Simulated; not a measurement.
## Geometry relaxation, with input and output: InSe (part 1 of 2)

- system: InSe (R3m, 4 atoms in the cell)
- method: DFT, PBE, plane waves, PAW, no spin polarisation

The structure derives from an entry of the Crystallography Open Database. Some settings of this run were made unusual or wrong on purpose.

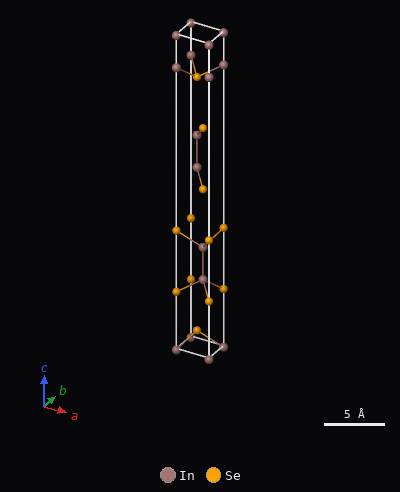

The structure as given in the input (ball-and-stick view of the cell 3 times as large as that of the calculation, set on its symmetry axes, seen slightly off an axis).

Outcome:

```tsv
quantity	value
outcome	converged
space group (tolerance 0.01 Å)	R3m (160)
electrons treated	58
free energy	−22135.9510 eV
Fermi energy	5.787 eV
gap on the k-point mesh	0.70 eV
pressure	0.00 GPa
final volume	133.22 Å³
largest force (length of the vector) at the end	0.004 eV/Å
final cell	a = 9.500 Å, b = 9.500 Å, c = 9.500 Å, α = 24.86°, β = 24.86°, γ = 24.86°
hardware	1 thread of Intel Xeon (Granite Rapids), 192 GiB of memory available, shared host
wall time	5.4 min
peak memory	1.9 GiB
```

The input was spoiled on purpose: mixing far too weak (`scf.mixing`). The run converged; whether the setting changed the result can't be told without a sound run beside it. The electronic state found may not be the lowest one.

Input:
```yaml
crystal:
  lattice:
    - [2.0443778095, 1.1803220787, 9.2016007973]
    - [-2.0443778095, 1.1803220787, 9.2016007973]
    - [0.0, -2.3606441573, 9.2016007973]
  atoms:
    - { symbol: In, position: [0.00491626, 0.00491626, 0.00491626] }
    - { symbol: In, position: [0.1072657205, 0.1072657205, 0.1072657205] }
    - { symbol: Se, position: [0.6254901463, 0.6254901463, 0.6254901463] }
    - { symbol: Se, position: [0.8200278733, 0.8200278733, 0.8200278733] }
basis:
  ecutwfc: 420
kpoints:
  mp_grid: { grid: [12, 12, 12] }
hamiltonian:
  xc: pbe
scf:
  occupations: { method: gaussian, width: 0.02 }
  mixing: { algorithm: anderson, beta: 0.001, ndim: 1 }
  max_iter: 50
output:
  forces: true
  eigenvalues: true
  stress: true
relax:
  adjacent_minimum: "off"
  f_tol: 0.01
  max_steps: 80
  cell: { stress_tol: 0.05 }
```

Run as:
```bash
dft run input.yaml --threads 1 --pin off --max-ram 2560MiB --backend cpu --events-out ev --progress --plain --runs-dir out
```

The program's output:
```
The last accepted step is kept in [file] (removed where the run ends without a failure and the disk answers)
basis.fft_grid_basis auto: the FFT boxes are laid along the combinations [[1, 0, -1], [0, 1, -1], [0, 0, 1]] of the cell's own vectors, 4.089, 4.089 and 9.500 Å long. The dense box has 30×30×64 points. Along the cell's own vectors, as sized, it would have 64×64×64, 4.55 times as many. Of the 6 symmetry operations that the crystal satisfies within crystal.symmetry.tolerance (time reversal apart; of a slab, those that keep its plane) the dense box along the cell's own vectors carries 6, and the one as laid loses 4 of those. basis.fft_grid_basis: typed keeps the cell's own vectors: state it where this run's energies or levels are differenced outside the engine with another run's, or held beside a run that keeps those vectors.
Engine: dft, x86_64-unknown-linux-gnu
Pseudopotentials: kind: paw
Pseudopotential: In, paw, valence charge 13, recommended cutoff 420 eV (normal), In.paw
Pseudopotential: Se, paw, valence charge 16, recommended cutoff 420 eV (normal), Se.paw
Functional definition: PBE
  parameter kappa = 0.804
  parameter beta = 0.06672455060314922
  exchange = pbe_x(kappa = kappa, mu = beta*pi^2/3)
  correlation = pbe_c(beta = beta)
Crystal: 4 atoms, lattice volume = 133.222 Å³
Basis set: ecut = 420 eV, 2581 PW (Γ), FFT grids on a1−a3, a2−a3, a3, exchange–correlation on 60×60×128 points (8 copies of the dense FFT grid, shifted against one another)
Bands: 35, of which v1, the nominal top of the filled ones, is band 29 counted from 1 (28 counted from 0)
Symmetry: 6 space group operations
Space group: R3m (ITA 160), of the structure as read, at distance tolerance 5.1e-5 Å
k-points: 189 of 1728 (time reversal used)
Non-local potential: In, projectors of the file, l = 0: 2, l = 1: 2, l = 2: 2, l = 3: 2
Non-local potential: Se, projectors of the file, l = 0: 2, l = 1: 2, l = 2: 3, l = 3: 1
PAW form: soft (Blöchl's): semilocal exchange-correlation on the pseudo side does not see the compensation charge
PAW one-centre angular grid: In, 590 points (default); XC on 64 Gauss nodes
PAW one-centre angular grid: Se, 590 points (default); XC on 64 Gauss nodes
Initial density: superposition of atomic densities (neutral atoms: chi_scale 0, normalization atom), corrected by the library's trained network
Initial wavefunctions: pseudopotential atomic-orbital guess
Functional: x = pbe(κ = 0.804, μ = 0.2195149727645171), c = pbe(β = 0.06672455060314922)
SCF iter   1: F=—  HF=-22135.954218 eV  |F-HF|=—  |Δ(HF+E_count)|=         —  Δρ=1.72e-3  dr2=5.25e-3  ethr=1.77e-3  ⟨swp⟩=7.0  Hψ=27391  notcnv=0
preconditioner: auto → Resta (q_TF=auto, 2.375 Å⁻¹)  ε∞=3.1  [insulator: Δε(μ)=0.701 eV  Ē_g=13.773 eV  σ=0.020 eV  W_gap=1.00  n_scr=30 (ndim 1)  ℏωp=19.8 eV  f_vac=0.181  D(μ)=0.00/eV (n_scr^D=0)  ε∞_Penn≈3.1]
SCF iter   2: F=—  HF=-22135.951316 eV  |F-HF|=—  |Δ(HF+E_count)|=   2.90e-3  Δρ=1.70e-3  dr2=4.92e-3  ethr=9.05e-6  ⟨swp⟩=2.0  Hψ=11703  notcnv=0  defer=50
SCF iter   3: F=—  HF=-22135.951314 eV  |F-HF|=—  |Δ(HF+E_count)|=   1.48e-6  Δρ=1.70e-3  dr2=4.91e-3  ethr=8.48e-6  ⟨swp⟩=1.0  Hψ=6401  notcnv=0  defer=50
SCF iter   4: F=—  HF=-22135.951311 eV  |F-HF|=—  |Δ(HF+E_count)|=   3.27e-6  Δρ=1.70e-3  dr2=4.89e-3  ethr=8.46e-6  ⟨swp⟩=1.0  Hψ=6401  notcnv=0  defer=50
SCF iter   5: F=—  HF=-22135.951308 eV  |F-HF|=—  |Δ(HF+E_count)|=   3.26e-6  Δρ=1.70e-3  dr2=4.88e-3  ethr=8.43e-6  ⟨swp⟩=1.0  Hψ=6401  notcnv=0  defer=50
SCF iter   6: F=—  HF=-22135.951304 eV  |F-HF|=—  |Δ(HF+E_count)|=   3.60e-6  Δρ=1.69e-3  dr2=4.86e-3  ethr=8.41e-6  ⟨swp⟩=1.0  Hψ=6401  notcnv=0  defer=50
SCF iter   7: F=—  HF=-22135.951300 eV  |F-HF|=—  |Δ(HF+E_count)|=   3.96e-6  Δρ=1.69e-3  dr2=4.85e-3  ethr=8.39e-6  ⟨swp⟩=1.0  Hψ=6401  notcnv=0  defer=50
SCF iter   8: F=—  HF=-22135.951297 eV  |F-HF|=—  |Δ(HF+E_count)|=   3.44e-6  Δρ=1.69e-3  dr2=4.84e-3  ethr=8.36e-6  ⟨swp⟩=1.0  Hψ=6401  notcnv=0  defer=50
SCF iter   9: F=—  HF=-22135.951294 eV  |F-HF|=—  |Δ(HF+E_count)|=   3.14e-6  Δρ=1.69e-3  dr2=4.83e-3  ethr=8.34e-6  ⟨swp⟩=1.0  Hψ=6401  notcnv=0  defer=50
SCF iter  10: F=—  HF=-22135.951290 eV  |F-HF|=—  |Δ(HF+E_count)|=   3.68e-6  Δρ=1.69e-3  dr2=4.81e-3  ethr=8.32e-6  ⟨swp⟩=1.0  Hψ=6401  notcnv=0  defer=50
SCF iter  11: F=—  HF=-22135.951287 eV  |F-HF|=—  |Δ(HF+E_count)|=   3.40e-6  Δρ=1.68e-3  dr2=4.80e-3  ethr=8.30e-6  ⟨swp⟩=1.0  Hψ=6401  notcnv=0  defer=50
SCF iter  12: F=—  HF=-22135.951283 eV  |F-HF|=—  |Δ(HF+E_count)|=   3.65e-6  Δρ=1.68e-3  dr2=4.79e-3  ethr=8.27e-6  ⟨swp⟩=1.0  Hψ=6401  notcnv=0  defer=50
SCF iter  13: F=—  HF=-22135.951279 eV  |F-HF|=—  |Δ(HF+E_count)|=   3.58e-6  Δρ=1.68e-3  dr2=4.77e-3  ethr=8.25e-6  ⟨swp⟩=1.0  Hψ=6401  notcnv=0  defer=50
SCF iter  14: F=—  HF=-22135.951277 eV  |F-HF|=—  |Δ(HF+E_count)|=   2.77e-6  Δρ=1.68e-3  dr2=4.76e-3  ethr=8.23e-6  ⟨swp⟩=1.0  Hψ=6401  notcnv=0  defer=50
SCF iter  15: F=—  HF=-22135.951273 eV  |F-HF|=—  |Δ(HF+E_count)|=   3.33e-6  Δρ=1.68e-3  dr2=4.75e-3  ethr=8.21e-6  ⟨swp⟩=1.0  Hψ=6401  notcnv=0  defer=50
SCF iter  16: F=—  HF=-22135.951270 eV  |F-HF|=—  |Δ(HF+E_count)|=   3.07e-6  Δρ=1.67e-3  dr2=4.73e-3  ethr=8.19e-6  ⟨swp⟩=1.0  Hψ=6401  notcnv=0  defer=50
SCF iter  17: F=—  HF=-22135.951267 eV  |F-HF|=—  |Δ(HF+E_count)|=   3.37e-6  Δρ=1.67e-3  dr2=4.72e-3  ethr=8.16e-6  ⟨swp⟩=1.0  Hψ=6401  notcnv=0  defer=50
SCF iter  18: F=—  HF=-22135.951264 eV  |F-HF|=—  |Δ(HF+E_count)|=   2.87e-6  Δρ=1.67e-3  dr2=4.71e-3  ethr=8.14e-6  ⟨swp⟩=1.0  Hψ=6401  notcnv=0  defer=50
SCF iter  19: F=—  HF=-22135.951261 eV  |F-HF|=—  |Δ(HF+E_count)|=   3.20e-6  Δρ=1.67e-3  dr2=4.70e-3  ethr=8.12e-6  ⟨swp⟩=1.0  Hψ=6401  notcnv=0  defer=50
SCF iter  20: F=—  HF=-22135.951257 eV  |F-HF|=—  |Δ(HF+E_count)|=   3.37e-6  Δρ=1.67e-3  dr2=4.68e-3  ethr=8.10e-6  ⟨swp⟩=1.0  Hψ=6401  notcnv=0  defer=50
SCF iter  21: F=—  HF=-22135.951254 eV  |F-HF|=—  |Δ(HF+E_count)|=   3.08e-6  Δρ=1.66e-3  dr2=4.67e-3  ethr=8.08e-6  ⟨swp⟩=1.0  Hψ=6401  notcnv=0  defer=50
SCF iter  22: F=—  HF=-22135.951251 eV  |F-HF|=—  |Δ(HF+E_count)|=   3.12e-6  Δρ=1.66e-3  dr2=4.66e-3  ethr=8.05e-6  ⟨swp⟩=1.0  Hψ=6401  notcnv=0  defer=50
SCF iter  23: F=—  HF=-22135.951248 eV  |F-HF|=—  |Δ(HF+E_count)|=   2.88e-6  Δρ=1.66e-3  dr2=4.65e-3  ethr=8.03e-6  ⟨swp⟩=1.0  Hψ=6401  notcnv=0  defer=50
SCF iter  24: F=—  HF=-22135.951245 eV  |F-HF|=—  |Δ(HF+E_count)|=   3.05e-6  Δρ=1.66e-3  dr2=4.63e-3  ethr=8.01e-6  ⟨swp⟩=1.0  Hψ=6401  notcnv=0  defer=50
SCF iter  25: F=—  HF=-22135.951242 eV  |F-HF|=—  |Δ(HF+E_count)|=   2.92e-6  Δρ=1.66e-3  dr2=4.62e-3  ethr=7.99e-6  ⟨swp⟩=1.0  Hψ=6401  notcnv=0  defer=50
SCF iter  26: F=—  HF=-22135.951239 eV  |F-HF|=—  |Δ(HF+E_count)|=   2.92e-6  Δρ=1.65e-3  dr2=4.61e-3  ethr=7.97e-6  ⟨swp⟩=1.0  Hψ=6401  notcnv=0  defer=50
SCF iter  27: F=—  HF=-22135.951237 eV  |F-HF|=—  |Δ(HF+E_count)|=   2.57e-6  Δρ=1.65e-3  dr2=4.60e-3  ethr=7.95e-6  ⟨swp⟩=1.0  Hψ=6401  notcnv=0  defer=50
SCF iter  28: F=—  HF=-22135.951234 eV  |F-HF|=—  |Δ(HF+E_count)|=   3.14e-6  Δρ=1.65e-3  dr2=4.58e-3  ethr=7.92e-6  ⟨swp⟩=1.0  Hψ=6401  notcnv=0  defer=50
SCF iter  29: F=—  HF=-22135.951230 eV  |F-HF|=—  |Δ(HF+E_count)|=   3.15e-6  Δρ=1.65e-3  dr2=4.57e-3  ethr=7.90e-6  ⟨swp⟩=1.0  Hψ=6401  notcnv=0  defer=50
SCF iter  30: F=—  HF=-22135.951227 eV  |F-HF|=—  |Δ(HF+E_count)|=   3.46e-6  Δρ=1.65e-3  dr2=4.56e-3  ethr=7.88e-6  ⟨swp⟩=1.0  Hψ=6401  notcnv=0  defer=50
SCF iter  31: F=—  HF=-22135.951256 eV  |F-HF|=—  |Δ(HF+E_count)|=   2.86e-5  Δρ=1.64e-3  dr2=4.55e-3  ethr=1.72e-6  ⟨swp⟩=4.1  Hψ=17161  notcnv=0
Mixer restart at iter 31: flushing history
iteration 31: the SCF's residuals had fallen too slowly under its mixing. It goes on by minimising its free energy, and can end on another state than longer mixing would; under `scf.algorithm: density_mixing` no SCF does so, but by `scf.convergence.dm_fallback`
SCF iter  32: F=—  HF=-22135.951443 eV  |F-HF|=—  |Δ(HF+E_count)|=   1.88e-4  Δρ=7.09e-4  dr2=1.11e-3  ethr=1.72e-6  ⟨swp⟩=5.0  Hψ=40536  notcnv=0
SCF iter  33: F=—  HF=-22135.951012 eV  |F-HF|=—  |Δ(HF+E_count)|=   4.31e-4  Δρ=1.78e-4  dr2=1.84e-4  ethr=1.72e-6  ⟨swp⟩=4.7  Hψ=32202  notcnv=0
SCF iter  34: F=—  HF=-22135.950970 eV  |F-HF|=—  |Δ(HF+E_count)|=   4.22e-5  Δρ=6.06e-5  dr2=8.35e-6  ethr=3.17e-7  ⟨swp⟩=4.0  Hψ=29792  notcnv=0
SCF iter  35: F=-22135.950967 eV  HF=-22135.950967 eV  |F-HF|=3.91e-8  |Δ(HF+E_count)|=   3.09e-6  Δρ=7.24e-6  dr2=7.57e-8  ethr=1.72e-10  ⟨swp⟩=5.9  Hψ=28410  notcnv=0
SCF iter  36: F=-22135.950967 eV  HF=-22135.950967 eV  |F-HF|=3.91e-8  |Δ(HF+E_count)|=  7.28e-12  Δρ=7.24e-6  dr2=7.58e-8  ethr=1.31e-10  ⟨swp⟩=2.4  Hψ=26297  notcnv=0
SCF 1 converged in 36 iterations: F = -22135.950967 eV  dr2 = 7.58e-8
  greatest PAW one-centre occupation: 1.000 electrons in one spin orbital (limit 2), on the Se atom at site 3 (counted from 0), in its partial waves of l = 2
relax step   1: F+E_penalty+E_count = -22135.95096709 eV  Δ(F+E_penalty+E_count) = +0.000e0 eV  max|allowed force component| = 3.898e-3 eV/Å  Δτ_max = 0.0000 Å  P = -0.001 GPa  Ω = 133.222 Å³  (36 SCF iters, dr2 threshold 1.00e-7 eV, accepted)
Initial density: handed on by an earlier stage of this run
Initial wavefunctions: pseudopotential atomic-orbital guess (no wavefunctions were taken with the density)
iter 1 solved again at ethr=3.83e-7 eV; its pass at ethr=3.10e-3 eV (dr2=2.22e-4 eV) is discarded
```
